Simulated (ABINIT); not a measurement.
# Geometry relaxation, with input and output: Pd (part 3 of 3)

The same run, continued: Pd (2 atoms in the cell); Kohn-Sham DFT of a periodic cell, r2SCAN, JTH PAW PBE v2.0, no spin polarisation (ABINIT 10.8.3); cutoff 707.5 eV, 11×11×6 k-mesh, fermi-dirac of 0.05 eV. The structure derives from a Materials Project entry.

Geometry of the input (Å; fractional positions):
```
2.7837  0.0000  0.0000
-1.3918  2.4107  0.0000
0.0000  0.0000  4.6289
Pd 0.3333  0.6667  0.2500
Pd 0.6667  0.3333  0.7500
```

**What the program printed, continued**
```
--- !ResultsGS
iteration_state: {dtset: 1, itime: 5, icycle: 1, }
comment   : Summary of ground state results
lattice_vectors:
- [  5.2125512,   0.0000000,   0.0000000, ]
- [ -2.6062756,   4.5142018,   0.0000000, ]
- [  0.0000000,   0.0000000,   8.7142313, ]
lattice_lengths: [   5.21255,    5.21255,    8.71423, ]
lattice_angles: [ 90.000,  90.000, 120.000, ] # degrees, (23, 13, 12)
lattice_volume:   2.0505029E+02
convergence: {deltae: -1.280E-09, res2:  1.651E-08, residm:  7.888E-05, diffor: null, }
etotal    :  -2.25045967E+02
entropy   :   0.00000000E+00
fermie    :   4.04916465E-01
cartesian_stress_tensor: # hartree/bohr^3
- [ -3.28676957E-07,   0.00000000E+00,   0.00000000E+00, ]
- [  0.00000000E+00,  -3.28679759E-07,   0.00000000E+00, ]
- [  0.00000000E+00,   0.00000000E+00,  -2.24515937E-06, ]
pressure_GPa:   2.8465E-02
xred      :
- [  3.3333E-01,   6.6667E-01,   2.5000E-01, Pd]
- [  6.6667E-01,   3.3333E-01,   7.5000E-01, Pd]
cartesian_forces: # hartree/bohr
- [  1.80799342E-28,   2.53505332E-28,  -0.00000000E+00, ]
- [ -1.80799342E-28,  -2.53505332E-28,  -0.00000000E+00, ]
force_length_stats: {min:   3.11373338E-28, max:   3.11373338E-28, mean:   3.11373338E-28, }
...

 Integrated electronic density in atomic spheres:
 ------------------------------------------------
 Atom  Sphere_radius  Integrated_density
    1        2.51165         16.91311299
    2        2.51165         16.91311299

---OUTPUT-----------------------------------------------------------------------

 Cartesian coordinates (xcart) [bohr]
 -6.01146141660772E-16  3.00946784472006E+00  2.17855781312082E+00
  2.60627560535314E+00  1.50473392236003E+00  6.53567343936246E+00
 Reduced coordinates (xred)
  3.33333333333333E-01  6.66666666666666E-01  2.50000000000000E-01
  6.66666666666666E-01  3.33333333333333E-01  7.50000000000000E-01
 Cartesian forces (fcart) [Ha/bohr]; max,rms= 2.53505E-28 1.79771E-28 (free atoms)
  1.80799341821016E-28  2.53505332478931E-28 -0.00000000000000E+00
 -1.80799341821016E-28 -2.53505332478931E-28 -0.00000000000000E+00
 Gradient of E wrt nuclear positions in reduced coordinates (gred)
 -9.42425828104035E-28 -6.73161305788597E-28 -0.00000000000000E+00
  9.42425828104035E-28  6.73161305788597E-28  0.00000000000000E+00
 Scale of Primitive Cell (acell) [bohr]
  5.21255121070628E+00  5.21255121077653E+00  8.71423125248328E+00
 Real space primitive translations (rprimd) [bohr]
  5.21255121070628E+00  0.00000000000000E+00  0.00000000000000E+00
 -2.60627560535314E+00  4.51420176708009E+00  0.00000000000000E+00
  0.00000000000000E+00  0.00000000000000E+00  8.71423125248328E+00
 Unitary Cell Volume (ucvol) [Bohr^3]=  2.05050287210173E+02
 Angles (23,13,12)= [degrees]
  9.00000000000000E+01  9.00000000000000E+01  1.19999999999554E+02
 Lengths [Bohr]
  5.21255121070628E+00  5.21255121077653E+00  8.71423125248328E+00
 Stress tensor in cartesian coordinates (strten) [Ha/bohr^3]
 -3.28676956901086E-07  0.00000000000000E+00  0.00000000000000E+00
  0.00000000000000E+00 -3.28679759256656E-07  0.00000000000000E+00
  0.00000000000000E+00  0.00000000000000E+00 -2.24515936841918E-06
 Total energy (etotal) [Ha]= -2.25045966825020E+02

 Difference of energy with previous step (new-old):
           Absolute (Ha)=-1.34644E-05
           Relative     =-5.98297E-08

--- Iteration: ( 6/60) Internal Cycle: (1/1)
--------------------------------------------------------------------------------

---SELF-CONSISTENT-FIELD CONVERGENCE--------------------------------------------

--- !BeginCycle
iteration_state: {dtset: 1, itime: 6, icycle: 1, }
solver: {iscf: 17, nstep: 100, nline: 4, wfoptalg: 10, }
tolerances: {tolvrs: 1.00E-07, }
...

     iter   Etot(hartree)      deltaE(h)  residm     nres2
 ETOT  1  -225.04596712681    -2.250E+02 4.514E+02 1.216E-03
 ETOT  2  -225.04596690398     2.228E-07 1.389E-01 1.260E-04
 ETOT  3  -225.04596693590    -3.192E-08 2.964E-02 3.276E-05
 ETOT  4  -225.04596690755     2.835E-08 1.488E-02 2.706E-06
 ETOT  5  -225.04596692157    -1.402E-08 2.002E-03 4.086E-07
 ETOT  6  -225.04596692325    -1.682E-09 1.729E-05 3.738E-08

 At SCF step    6       nres2   =  3.74E-08 < tolvrs=  1.00E-07 =>converged.

Result for kinetic energy density :

--------------------------------------------------------------------------------
 Total kinetic energy density [Ha/Bohr^3]
)     Maximum=    8.5494E-01  at reduced coord.    0.6667    0.3333    0.8333
)     Minimum=    7.8238E-03  at reduced coord.    0.0000    0.0000    0.0000
   Integrated=    2.6744E+01
--------------------------------------------------------------------------------

 Cartesian components of stress tensor (hartree/bohr^3)
  sigma(1 1)=  2.78500099E-08  sigma(3 2)=  0.00000000E+00
  sigma(2 2)=  2.78472084E-08  sigma(3 1)=  0.00000000E+00
  sigma(3 3)= -3.66430302E-07  sigma(2 1)=  0.00000000E+00

--- !ResultsGS
iteration_state: {dtset: 1, itime: 6, icycle: 1, }
comment   : Summary of ground state results
lattice_vectors:
- [  5.2120237,   0.0000000,   0.0000000, ]
- [ -2.6060119,   4.5137449,   0.0000000, ]
- [  0.0000000,   0.0000000,   8.7173077, ]
lattice_lengths: [   5.21202,    5.21202,    8.71731, ]
lattice_angles: [ 90.000,  90.000, 120.000, ] # degrees, (23, 13, 12)
lattice_volume:   2.0508116E+02
convergence: {deltae: -1.682E-09, res2:  3.738E-08, residm:  1.729E-05, diffor: null, }
etotal    :  -2.25045967E+02
entropy   :   0.00000000E+00
fermie    :   4.04824518E-01
cartesian_stress_tensor: # hartree/bohr^3
- [  2.78500099E-08,   0.00000000E+00,   0.00000000E+00, ]
- [  0.00000000E+00,   2.78472084E-08,   0.00000000E+00, ]
- [  0.00000000E+00,   0.00000000E+00,  -3.66430302E-07, ]
pressure_GPa:   3.0474E-03
xred      :
- [  3.3333E-01,   6.6667E-01,   2.5000E-01, Pd]
- [  6.6667E-01,   3.3333E-01,   7.5000E-01, Pd]
cartesian_forces: # hartree/bohr
- [  1.42071003E-28,  -3.95210072E-28,  -0.00000000E+00, ]
- [ -1.42071003E-28,   3.95210072E-28,  -0.00000000E+00, ]
force_length_stats: {min:   4.19970440E-28, max:   4.19970440E-28, mean:   4.19970440E-28, }
...

 Integrated electronic density in atomic spheres:
 ------------------------------------------------
 Atom  Sphere_radius  Integrated_density
    1        2.51165         16.91106140
    2        2.51165         16.91106140

---OUTPUT-----------------------------------------------------------------------

 Cartesian coordinates (xcart) [bohr]
 -3.05018343389782E-16  3.00916329217532E+00  2.17932692407951E+00
  2.60601185511262E+00  1.50458164608766E+00  6.53798077223852E+00
 Reduced coordinates (xred)
  3.33333333333333E-01  6.66666666666666E-01  2.50000000000000E-01
  6.66666666666666E-01  3.33333333333333E-01  7.50000000000000E-01
 Cartesian forces (fcart) [Ha/bohr]; max,rms= 3.95210E-28 2.42470E-28 (free atoms)
  1.42071003037601E-28 -3.95210071623202E-28 -0.00000000000000E+00
 -1.42071003037601E-28  3.95210071623202E-28 -0.00000000000000E+00
 Gradient of E wrt nuclear positions in reduced coordinates (gred)
 -7.40477436367457E-28  2.15411617852351E-27 -0.00000000000000E+00
  7.40477436367457E-28 -2.15411617852351E-27 -0.00000000000000E+00
 Scale of Primitive Cell (acell) [bohr]
  5.21202371022523E+00  5.21202371029548E+00  8.71730769631803E+00
 Real space primitive translations (rprimd) [bohr]
  5.21202371022523E+00  0.00000000000000E+00  0.00000000000000E+00
 -2.60601185511262E+00  4.51374493826298E+00  0.00000000000000E+00
  0.00000000000000E+00  0.00000000000000E+00  8.71730769631803E+00
 Unitary Cell Volume (ucvol) [Bohr^3]=  2.05081163530376E+02
 Angles (23,13,12)= [degrees]
  9.00000000000000E+01  9.00000000000000E+01  1.19999999999554E+02
 Lengths [Bohr]
  5.21202371022523E+00  5.21202371029548E+00  8.71730769631803E+00
 Stress tensor in cartesian coordinates (strten) [Ha/bohr^3]
  2.78500098815915E-08  0.00000000000000E+00  0.00000000000000E+00
  0.00000000000000E+00  2.78472083725667E-08  0.00000000000000E+00
  0.00000000000000E+00  0.00000000000000E+00 -3.66430301823595E-07
 Total energy (etotal) [Ha]= -2.25045966923253E+02

 Difference of energy with previous step (new-old):
           Absolute (Ha)=-9.82336E-08
           Relative     =-4.36505E-10

 At Broyd/MD step   6, gradients are converged :
  max grad (force/stress) = 3.6643E-05 < tolmxf= 1.0000E-04 ha/bohr (free atoms)

================================================================================

 ----iterations are completed or convergence reached----

 Mean square residual over all n,k,spin=   19.256E-09; max=  17.287E-06
 reduced coordinates (array xred) for    2 atoms
       0.333333333333      0.666666666667      0.250000000000
       0.666666666667      0.333333333333      0.750000000000
 rms dE/dt=  1.3763E-27; max dE/dt=  2.8273E-27; dE/dt below (all hartree)
    1      -0.000000000000      0.000000000000      0.000000000000
    2       0.000000000000     -0.000000000000      0.000000000000

 cartesian coordinates (angstrom) at end:
    1     -0.00000000000000     1.59238063702474     1.15325014254783
    2      1.37904208413309     0.79619031851237     3.45975042764349

 cartesian forces (hartree/bohr) at end:
    1      0.00000000000000    -0.00000000000000    -0.00000000000000
    2     -0.00000000000000     0.00000000000000    -0.00000000000000
 frms,max,avg= 2.4247005E-28 3.9521007E-28   0.000E+00  0.000E+00  0.000E+00 h/b

 cartesian forces (eV/Angstrom) at end:
    1      0.00000000000000    -0.00000000000000    -0.00000000000000
    2     -0.00000000000000     0.00000000000000    -0.00000000000000
 frms,max,avg= 1.2468311E-26 2.0322519E-26   0.000E+00  0.000E+00  0.000E+00 e/A
 length scales=  5.212023710225  5.212023710295  8.717307696318 bohr
              =  2.758084168266  2.758084168303  4.613000570191 angstroms
 Fermi (or HOMO) energy (hartree) =   0.40482   Average Vxc (hartree)=  -0.47473
 Eigenvalues (hartree) for nkpt=  64  k points:
 kpt#   1, nband= 22, wtk=  0.00138, kpt=  0.0000  0.0000  0.0000 (reduced coord)
  -2.76752   -2.76582   -1.48212   -1.47268   -1.47268   -1.47088   -1.47088   -1.46873
   0.14916    0.21333    0.29730    0.30489    0.30489    0.31734    0.31734    0.34347
   0.34347    0.39452    0.39452    0.45181    0.66424    1.06243
      occupation numbers for kpt#   1
   2.00000    2.00000    2.00000    2.00000    2.00000    2.00000    2.00000    2.00000
   2.00000    2.00000    2.00000    2.00000    2.00000    2.00000    2.00000    2.00000
   2.00000    1.99269    1.99269    0.00000    0.00000    0.00000
 prteigrs : prtvol=0 or 1, do not print more k-points.

--- !EnergyTerms
iteration_state     : {dtset: 1, itime: 6, icycle: 1, }
comment             : Components of total free energy in Hartree
kinetic             :  2.67439802532089E+01
hartree             :  3.01370728725473E+01
xc                  : -7.91547641744606E+00
Ewald energy        : -1.99911452497058E+02
psp_core            :  1.59868961205614E+01
local_psp           : -1.02327638610244E+02
PAW spherical_terms :  1.22423340619358E+01
internal            : -2.25044284216495E+02
'-kT*entropy'       : -1.59814938568496E-03
total_energy        : -2.25045882365881E+02
total_energy_eV     : -6.12381042812559E+03
...

--- !EnergyTermsDC
iteration_state     : {dtset: 1, itime: 6, icycle: 1, }
comment             : '"Double-counting" decomposition of free energy'
band_energy         : -2.25517679353675E+01
Ewald energy        : -1.99911452497058E+02
psp_core            :  1.59868961205614E+01
xc_dc               : -2.83246065503546E+01
PAW spherical_terms :  9.75656208835132E+00
internal            : -2.25044368773868E+02
'-kT*entropy'       : -1.59814938568496E-03
total_energy_dc     : -2.25045966923253E+02
total_energy_dc_eV  : -6.12381272904891E+03
...

--- !EnergyTermsWithPAWCore
iteration_state     : {dtset: 1, itime: 6, icycle: 1, }
comment             : 'Components of total free energy, including PAW core contributions'
Total energy        : -1.00929996757187E+04
Total energy DC     : -1.00929997602761E+04
Total energy (eV)   : -2.74644512556543E+05
Total energy DC (eV): -2.74644514857466E+05
...

 Cartesian components of stress tensor (hartree/bohr^3)
  sigma(1 1)=  2.78500099E-08  sigma(3 2)=  0.00000000E+00
  sigma(2 2)=  2.78472084E-08  sigma(3 1)=  0.00000000E+00
  sigma(3 3)= -3.66430302E-07  sigma(2 1)=  0.00000000E+00

-Cartesian components of stress tensor (GPa)         [Pressure=  3.0474E-03 GPa]
- sigma(1 1)=  8.19375580E-04  sigma(3 2)=  0.00000000E+00
- sigma(2 2)=  8.19293156E-04  sigma(3 1)=  0.00000000E+00
- sigma(3 3)= -1.07807517E-02  sigma(2 1)=  0.00000000E+00

== END DATASET(S) ==============================================================
================================================================================

 -outvars: echo values of variables after computation  --------
            acell      5.2120237102E+00  5.2120237103E+00  8.7173076963E+00 Bohr
           etotal     -2.2504596692E+02
            fcart      1.4207100304E-28 -3.9521007162E-28 -0.0000000000E+00
                      -1.4207100304E-28  3.9521007162E-28 -0.0000000000E+00
            rprim      1.0000000000E+00  0.0000000000E+00  0.0000000000E+00
                      -4.9999999999E-01  8.6602540379E-01  0.0000000000E+00
                       0.0000000000E+00  0.0000000000E+00  1.0000000000E+00
           strten      2.7850009882E-08  2.7847208373E-08 -3.6643030182E-07
                       0.0000000000E+00  0.0000000000E+00  0.0000000000E+00
           xangst     -1.6140875612E-16  1.5923806370E+00  1.1532501425E+00
                       1.3790420841E+00  7.9619031851E-01  3.4597504276E+00
             xred      3.3333333333E-01  6.6666666667E-01  2.5000000000E-01
                       6.6666666667E-01  3.3333333333E-01  7.5000000000E-01
 Calculation completed.
```

**Trajectory as extended XYZ (Å, eV, eV/Å), 6 frames, from step=0 to step=5**
```
2
Lattice="2.7837 0.0000 0.0000 -1.3918 2.4107 0.0000 0.0000 0.0000 4.6289" Properties=species:S:1:pos:R:3:forces:R:3 step=0 energy=-6123.80125
Pd    0.0000    1.6072    1.1572    0.0000   0.0000   0.0000
Pd    1.3918    0.8036    3.4717    0.0000   0.0000   0.0000
2
Lattice="2.7729 0.0000 0.0000 -1.3864 2.4014 0.0000 0.0000 0.0000 4.6142" Properties=species:S:1:pos:R:3:forces:R:3 step=1 energy=-6123.80869
Pd    0.0000    1.6009    1.1536    0.0000   0.0000   0.0000
Pd    1.3864    0.8005    3.4607    0.0000   0.0000   0.0000
2
Lattice="2.7613 0.0000 0.0000 -1.3806 2.3913 0.0000 0.0000 0.0000 4.6004" Properties=species:S:1:pos:R:3:forces:R:3 step=2 energy=-6123.81244
Pd    0.0000    1.5942    1.1501    0.0000   0.0000   0.0000
Pd    1.3806    0.7971    3.4503    0.0000   0.0000   0.0000
2
Lattice="2.7610 0.0000 0.0000 -1.3805 2.3911 0.0000 0.0000 0.0000 4.6023" Properties=species:S:1:pos:R:3:forces:R:3 step=3 energy=-6123.81236
Pd    0.0000    1.5941    1.1506    0.0000   0.0000   0.0000
Pd    1.3805    0.7970    3.4517    0.0000   0.0000   0.0000
2
Lattice="2.7584 0.0000 0.0000 -1.3792 2.3888 0.0000 0.0000 0.0000 4.6114" Properties=species:S:1:pos:R:3:forces:R:3 step=4 energy=-6123.81273
Pd    0.0000    1.5925    1.1528    0.0000   0.0000   0.0000
Pd    1.3792    0.7963    3.4585    0.0000   0.0000   0.0000
2
Lattice="2.7581 0.0000 0.0000 -1.3790 2.3886 0.0000 0.0000 0.0000 4.6130" Properties=species:S:1:pos:R:3:forces:R:3 step=5 energy=-6123.81273
Pd    0.0000    1.5924    1.1533    0.0000   0.0000   0.0000
Pd    1.3790    0.7962    3.4598    0.0000   0.0000   0.0000
```

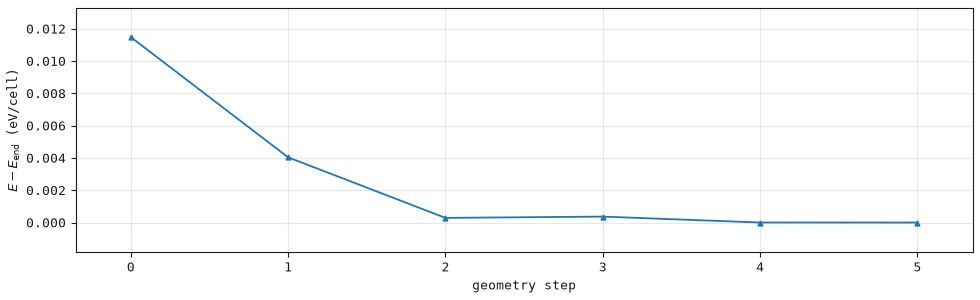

**Figure 1.** Progress of the relaxation, step by step (steps are counted from 0).

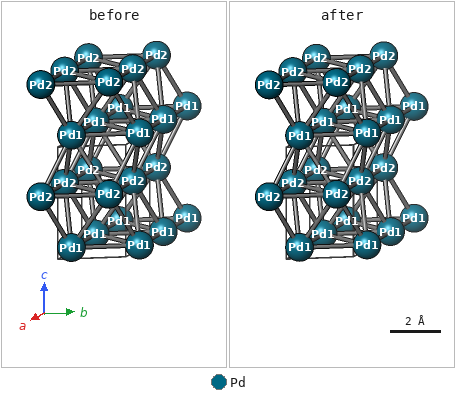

**Figure 2.** Before (left) and after (right) the relaxation, at one scale (ball-and-stick view of the cell of the calculation, repeated 3 × 2 × 2, seen slightly off an axis). The atoms keep their places relative to the cell (all moves are under 0.005 Å). The volume changes by −2.2 %, with a = b 2.784 → 2.758 Å (−0.9 %), c 4.629 → 4.613 Å (−0.3 %). Among the contacts that change: Pd1–Pd1 2.784 → 2.758 Å, Pd1–Pd2 2.818 → 2.803 Å. The space group stays P6_3/mmc (No. 194). The energy falls by 11.5 meV per cell of the calculation in 5 geometry steps. All forces vanish by symmetry, so only the cell relaxes. (Atoms are counted from 1 in the order of the input.)

**Results in brief**

```csv
quantity,value
outcome,converged
space group (tolerance 0.01 Å),P6₃/mmc (194)
electrons treated,36
free energy,−6123.8127 eV
Fermi energy,11.016 eV
gap on the k-point mesh,none (metallic)
pressure,0.00 GPa
final volume,30.39 Å³
largest force (length of the vector) at the end,under 0.001 eV/Å
final cell,"a = 2.758 Å, b = 2.758 Å, c = 4.613 Å, α = 90.00°, β = 90.00°, γ = 120.00°"
wall time,6.4 min (CPU time 25 min)
peak memory,0.6 GiB
```

Hardware used: 4 MPI ranks of Arm Neoverse V2. The host was shared with other jobs.
